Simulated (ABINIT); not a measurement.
## Optical-spectrum calculation, with input and output: Te (part 2 of 2)

Continued. System: Te (P3₁21, 3 atoms in the cell). Method: Kohn-Sham DFT of a periodic cell, LDA, PseudoDojo NC SR LDA v0.4.1 standard, no spin polarisation (ABINIT 10.8.3); cutoff 952.4 eV, 8×8×6 k-mesh, fixed occupations. The structure derives from an entry of the Crystallography Open Database.

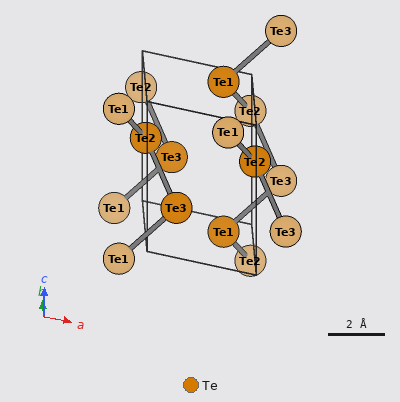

Figure 1. The structure as given in the input (ball-and-stick view of the cell of the calculation, seen at an oblique angle; neighbours outside the cell are drawn fainter; atoms are numbered from 1 in the order of the input). An atom can appear more than once, as a periodic image.

## Output, continued
```
 cartesian coordinates (angstrom) at end:
    1      1.62793699887950     2.81966959369816     0.00000000000000
    2     -0.59906299960190     1.03760755226375     3.94933333066004
    3      1.19812599918957     0.00000000000000     1.97466666533002

 cartesian forces (hartree/bohr) at end:
    1     -0.00101620398309    -0.00176011692952    -0.00000000000000
    2     -0.00101620398309     0.00176011692950    -0.00000000000000
    3      0.00203240796618     0.00000000000001    -0.00000000000000
 frms,max,avg= 1.1734113E-03 2.0324080E-03   0.000E+00  0.000E+00  0.000E+00 h/b

 cartesian forces (eV/Angstrom) at end:
    1     -0.05225530982356    -0.09050885157731    -0.00000000000000
    2     -0.05225530982356     0.09050885157659    -0.00000000000000
    3      0.10451061964711     0.00000000000072    -0.00000000000000
 frms,max,avg= 6.0339234E-02 1.0451062E-01   0.000E+00  0.000E+00  0.000E+00 e/A
 length scales=  8.416840159100  8.416840159200 11.194737562300 bohr
              =  4.453999996987  4.453999997040  5.923999995990 angstroms
 Fermi (or HOMO) energy (hartree) =   0.15618   Average Vxc (hartree)=  -0.36702
 Eigenvalues (hartree) for nkpt=  45  k points:
 kpt#   1, nband= 24, wtk=  0.00521, kpt=  0.0000  0.0000  0.0833 (reduced coord)
  -1.20632   -1.20583   -1.20430   -1.20426   -1.20405   -1.20165   -1.19965   -1.19962
  -1.19953   -1.19860   -1.19852   -1.19849   -1.19784   -1.19697   -1.19694   -0.33831
  -0.23614   -0.20167    0.05182    0.05413    0.06724    0.10217    0.10322    0.13258
 prteigrs : prtvol=0 or 1, do not print more k-points.

--- !EnergyTerms
iteration_state     : {dtset: 1, }
comment             : Components of total free energy in Hartree
kinetic             :  1.70355637895091E+02
hartree             :  8.05046209298025E+01
xc                  : -7.27424845290065E+01
Ewald energy        : -1.76407555340351E+02
psp_core            :  7.58037169843778E+00
local_psp           : -2.36502061142333E+02
non_local_psp       : -8.66815165701945E+01
total_energy        : -3.13892987058555E+02
total_energy_eV     : -8.54146331075505E+03
band_energy         : -3.68383412333083E+01
...

 Cartesian components of stress tensor (hartree/bohr^3)
  sigma(1 1)=  7.11480075E-05  sigma(3 2)=  0.00000000E+00
  sigma(2 2)=  7.11480068E-05  sigma(3 1)=  0.00000000E+00
  sigma(3 3)=  6.61707133E-05  sigma(2 1)=  7.61960252E-14

-Cartesian components of stress tensor (GPa)         [Pressure= -2.0444E+00 GPa]
- sigma(1 1)=  2.09324665E+00  sigma(3 2)=  0.00000000E+00
- sigma(2 2)=  2.09324663E+00  sigma(3 1)=  0.00000000E+00
- sigma(3 3)=  1.94680960E+00  sigma(2 1)=  2.24176446E-09

================================================================================
== DATASET  2 ==================================================================

--- !DatasetInfo
iteration_state: {dtset: 2, }
dimensions: {natom: 3, nkpt: 45, mband: 36, nsppol: 1, nspinor: 1, nspden: 1, mpw: 6822, }
cutoff_energies: {ecut:  35.0, pawecutdg:  -1.0, }
electrons: {nelect:   4.80000000E+01, charge:   0.00000000E+00, occopt:   1.00000000E+00, tsmear:   1.00000000E-02, }
meta: {optdriver: 0, ionmov: 0, optcell: 0, iscf: -2, paral_kgb: 0, }
...

 mkfilename : getden/=0, take file _DEN from output of DATASET   1.

 Exchange-correlation functional for the present dataset will be:
  LDA: Perdew-Wang 92 LSD fit to Ceperley-Alder data - ixc=7
  J.P.Perdew and Y.Wang, PRB 45, 13244 (1992)

 Real(R)+Recip(G) space primitive vectors, cartesian coordinates (Bohr,Bohr^-1):
 R(1)=  8.4168402  0.0000000  0.0000000  G(1)=  0.1188094  0.0685947  0.0000000
 R(2)= -4.2084201  7.2891974  0.0000000  G(2)=  0.0000000  0.1371893  0.0000000
 R(3)=  0.0000000  0.0000000 11.1947376  G(3)=  0.0000000  0.0000000  0.0893277
 Unit cell volume ucvol=  6.8681964E+02 bohr^3
 Angles (23,13,12)=  9.00000000E+01  9.00000000E+01  1.20000000E+02 degrees

 getcut: wavevector=  0.0000  0.0000  0.0000  ngfft=  48  48  60
         ecut(hartree)=     35.000   => boxcut(ratio)=   2.01251
--------------------------------------------------------------------------------

================================================================================
 Non-SCF case, kpt    1 (  0.00000  0.00000  0.08333), residuals and eigenvalues=
  2.28E-13  2.90E-13  1.60E-13  3.34E-13  5.59E-13  1.95E-13  9.98E-14  2.07E-13
  2.11E-13  2.12E-13  1.16E-13  1.41E-13  1.27E-13  1.92E-13  3.36E-13  2.23E-13
  3.79E-13  5.21E-13  7.44E-13  3.79E-13  3.26E-13  3.81E-13  5.20E-13  2.81E-13
  5.59E-13  5.24E-13  1.72E-13  3.57E-13  7.35E-13  4.25E-13  5.58E-13  7.66E-13
  4.36E-13  2.42E-12  3.06E-12  2.73E-09
 -1.2063E+00 -1.2058E+00 -1.2043E+00 -1.2043E+00 -1.2040E+00 -1.2016E+00
 -1.1996E+00 -1.1996E+00 -1.1995E+00 -1.1986E+00 -1.1985E+00 -1.1985E+00
 -1.1978E+00 -1.1970E+00 -1.1969E+00 -3.3831E-01 -2.3614E-01 -2.0167E-01
  5.1816E-02  5.4130E-02  6.7238E-02  1.0217E-01  1.0322E-01  1.3258E-01
  1.9717E-01  1.9795E-01  2.1826E-01  3.4038E-01  3.5557E-01  3.8254E-01
  3.8988E-01  3.9263E-01  4.0330E-01  4.2738E-01  4.3334E-01  4.6255E-01
 prteigrs : prtvol=0 or 1, do not print more k-points.

--- !ResultsGS
iteration_state: {dtset: 2, }
comment   : Summary of ground state results
lattice_vectors:
- [  8.4168402,   0.0000000,   0.0000000, ]
- [ -4.2084201,   7.2891974,   0.0000000, ]
- [  0.0000000,   0.0000000,  11.1947376, ]
lattice_lengths: [   8.41684,    8.41684,   11.19474, ]
lattice_angles: [ 90.000,  90.000, 120.000, ] # degrees, (23, 13, 12)
lattice_volume:   6.8681964E+02
convergence: {deltae:  0.000E+00, res2:  0.000E+00, residm:  9.989E-13, diffor:  0.000E+00, }
etotal    :  -3.13892987E+02
entropy   :   0.00000000E+00
fermie    :   1.56180544E-01
cartesian_stress_tensor: null
pressure_GPa: null
xred      :
- [  7.3100E-01,   7.3100E-01,   0.0000E+00, Te]
- [  6.5772E-18,   2.6900E-01,   6.6667E-01, Te]
- [  2.6900E-01,   0.0000E+00,   3.3333E-01, Te]
cartesian_forces: null
force_length_stats: {min: null, max: null, mean: null, }
...

 Integrated electronic density in atomic spheres:
 ------------------------------------------------
 Atom  Sphere_radius  Integrated_density
    1        2.00000         11.92047365
    2        2.00000         11.92047365
    3        2.00000         11.92047365
================================================================================

 ----iterations are completed or convergence reached----

 Mean square residual over all n,k,spin=   37.613E-14; max=  99.889E-14
 reduced coordinates (array xred) for    3 atoms
       0.731000000000      0.731000000000      0.000000000000
       0.000000000000      0.269000000000      0.666666666667
       0.269000000000      0.000000000000      0.333333333333

 cartesian coordinates (angstrom) at end:
    1      1.62793699887950     2.81966959369816     0.00000000000000
    2     -0.59906299960190     1.03760755226375     3.94933333066004
    3      1.19812599918957     0.00000000000000     1.97466666533002
 length scales=  8.416840159100  8.416840159200 11.194737562300 bohr
              =  4.453999996987  4.453999997040  5.923999995990 angstroms
 Eigenvalues (hartree) for nkpt=  45  k points:
 kpt#   1, nband= 36, wtk=  0.00521, kpt=  0.0000  0.0000  0.0833 (reduced coord)
  -1.20632   -1.20583   -1.20430   -1.20426   -1.20405   -1.20165   -1.19965   -1.19962
  -1.19953   -1.19860   -1.19852   -1.19849   -1.19784   -1.19697   -1.19694   -0.33831
  -0.23614   -0.20167    0.05182    0.05413    0.06724    0.10217    0.10322    0.13258
   0.19717    0.19795    0.21826    0.34038    0.35557    0.38254    0.38988    0.39263
   0.40330    0.42738    0.43334    0.46255
 prteigrs : prtvol=0 or 1, do not print more k-points.

================================================================================
== DATASET  3 ==================================================================

--- !DatasetInfo
iteration_state: {dtset: 3, }
dimensions: {natom: 3, nkpt: 45, mband: 32, nsppol: 1, nspinor: 1, nspden: 1, mpw: 6822, }
cutoff_energies: {ecut:  35.0, pawecutdg:  -1.0, }
electrons: {nelect:   4.80000000E+01, charge:   0.00000000E+00, occopt:   1.00000000E+00, tsmear:   1.00000000E-02, }
meta: {optdriver: 8, wfk_task: 7, }
...

 mkfilename : getwfk/=0, take file _WFK from output of DATASET   2.

 Exchange-correlation functional for the present dataset will be:
  LDA: Perdew-Wang 92 LSD fit to Ceperley-Alder data - ixc=7
  J.P.Perdew and Y.Wang, PRB 45, 13244 (1992)

--------------------------------------------------------------------------------

 Computation of velocity matrix elements (DDK)

 Parameters extracted from the Abinit header:
    ecut:     35.0
    nkpt:    384
    mband:   36
    nsppol:  1
    nspinor: 1
    useylm:  0
    inclvkb: 2
    bmin: 1, bmax: 36
    Computing diagonal and off-diagonal matrix elements
    Between band index bmin: 1, bmax: 36

== END DATASET(S) ==============================================================
================================================================================

 -outvars: echo values of variables after computation  --------
            acell      8.4168401591E+00  8.4168401592E+00  1.1194737562E+01 Bohr
           etotal1    -3.1389298706E+02
           etotal3     0.0000000000E+00
            fcart1    -1.0162039831E-03 -1.7601169295E-03 -0.0000000000E+00
                      -1.0162039831E-03  1.7601169295E-03 -0.0000000000E+00
                       2.0324079662E-03  1.3941294888E-14 -0.0000000000E+00
            fcart3     0.0000000000E+00  0.0000000000E+00  0.0000000000E+00
                       0.0000000000E+00  0.0000000000E+00  0.0000000000E+00
                       0.0000000000E+00  0.0000000000E+00  0.0000000000E+00
            rprim      1.0000000000E+00  0.0000000000E+00  0.0000000000E+00
                      -5.0000000000E-01  8.6602540380E-01  0.0000000000E+00
                       0.0000000000E+00  0.0000000000E+00  1.0000000000E+00
           strten1     7.1148007480E-05  7.1148006817E-05  6.6170713262E-05
                       0.0000000000E+00  0.0000000000E+00  7.6196025162E-14
           strten3     0.0000000000E+00  0.0000000000E+00  0.0000000000E+00
                       0.0000000000E+00  0.0000000000E+00  0.0000000000E+00
           xangst      1.6279369989E+00  2.8196695937E+00  0.0000000000E+00
                      -5.9906299960E-01  1.0376075523E+00  3.9493333307E+00
                       1.1981259992E+00  0.0000000000E+00  1.9746666653E+00
             xred      7.3100000000E-01  7.3100000000E-01  0.0000000000E+00
                       6.5772029558E-18  2.6900000000E-01  6.6666666667E-01
                       2.6900000000E-01  0.0000000000E+00  3.3333333333E-01
 Calculation completed.
```

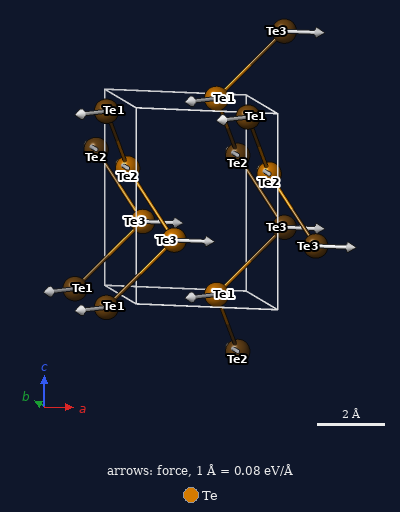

Figure 2. Forces on the atoms as white arrows (ball-and-stick view of the cell of the calculation, seen slightly off an axis; neighbours outside the cell are drawn fainter; atoms are numbered from 1 in the order of the input). The largest act on all 3 Te atoms (0.10 eV/Å). The geometry is not a stationary point of this energy.

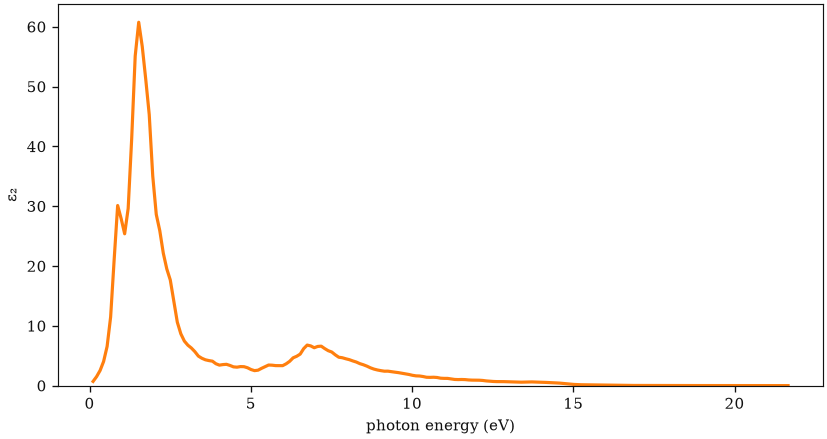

Figure 3. Imaginary part of the dielectric function (first component that the program prints). The highest peak, 60.8, lies at 1.52 eV.

This output came from the following input.

## Input
```
ndtset 3

pp_dirpath "./"
pseudos "Te.upf"

acell 8.4168401591 8.4168401592 11.1947375623
rprim
     1.0000000000     0.0000000000     0.0000000000
    -0.5000000000     0.8660254038     0.0000000000
     0.0000000000     0.0000000000     1.0000000000
ntypat 1
znucl 52
natom 3
typat 1 1 1
xred
   0.7310000000   0.7310000000            0.0
            0.0   0.2690000000            2/3
   0.2690000000            0.0            1/3

ecut 35.0

ngkpt 8 8 6
nshiftk 1
shiftk 0.0 0.0 0.5
istwfk *1

ixc 7

occopt 1

nstep 80
diemac 6.0

iomode 3
prteig 0
prtebands 0

nband1 24
tolvrs1 1.0e-12
prtden1 1
prtwf1 0
kptopt1 1

iscf2 -2
getden2 1
nband2 36
nbdbuf2 4
tolwfr2 1.0e-12
nstep2 120
prtden2 0
kptopt2 1

optdriver3 8
wfk_task3 "wfk_optics_fullbz"
getwfk3 2
nband3 32
kptopt3 1
prtevk3 1
inclvkb3 2
```

## File optic.abi
```
&FILES
 ddkfile_1 = 'runo_DS3_1_EVK.nc',
 ddkfile_2 = 'runo_DS3_2_EVK.nc',
 ddkfile_3 = 'runo_DS3_3_EVK.nc',
 wfkfile = 'runo_DS3_WFK.nc'
/
&PARAMETERS
 broadening = 0.005512,
 domega = 0.002,
 maxomega = 0.8,
 scissor = 0.000000,
 tolerance = 0.002
/
&COMPUTATIONS
 num_lin_comp = 2,
 lin_comp = 11,33,
 num_nonlin_comp = 2,
 nonlin_comp = 333,311
/
```

Launched with:
```bash
mpirun --bind-to none -np 4 abinit run.abi > log 2>&1
optic optic.abi > optic.log 2>&1
```

## Results in brief

- outcome: converged
- space group (tolerance 0.01 Å): P3₁21 (152)
- electrons treated: 48
- free energy: −8541.4633 eV
- Fermi energy: 4.250 eV
- pressure: −2.04 GPa
- largest force (length of the vector): 0.105 eV/Å
- hardware: 4 threads of AMD EPYC (Zen 5), 32 GiB of memory available, shared host

## Notes

Further notes kept with the run: Slow version without MPI-IO support. Processors send data to master.
